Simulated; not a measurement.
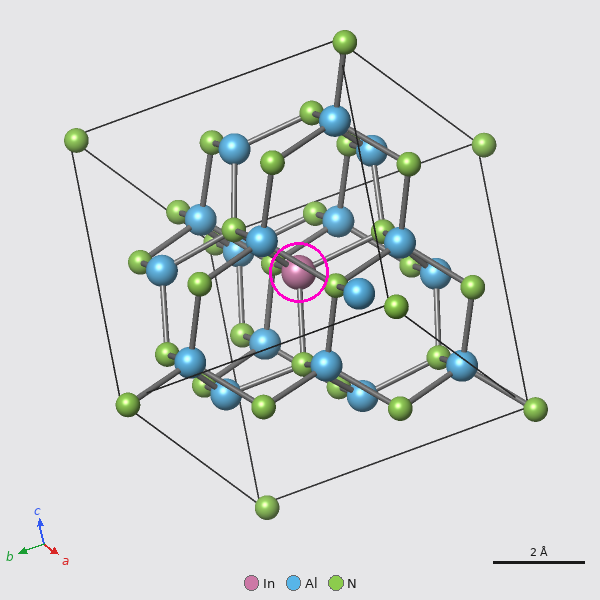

This ball-and-stick model is shown from a general direction. Thin lines show the supercell, with boundary atoms drawn in all their periodic places. The host is AlN, in a cell of 36 sites, and the cell is neutral. A ring marks the defect's site.

How does this supercell depart from the perfect host?

Answer. Indium on an aluminium site (a substitutional impurity). It is bonded to four N in a tetrahedral arrangement at about 2.1 Å.

The atoms were relaxed in the host's cell with DFT PBE, scalar-relativistic, plane waves, PAW.

Time and hardware: the PBE relaxation behind this (36 atoms in its input) needed 13 s of wall time on 8 threads of Arm Neoverse V1, with a peak memory of 0.77 GiB. The machine was shared with other jobs. The program was a development build.
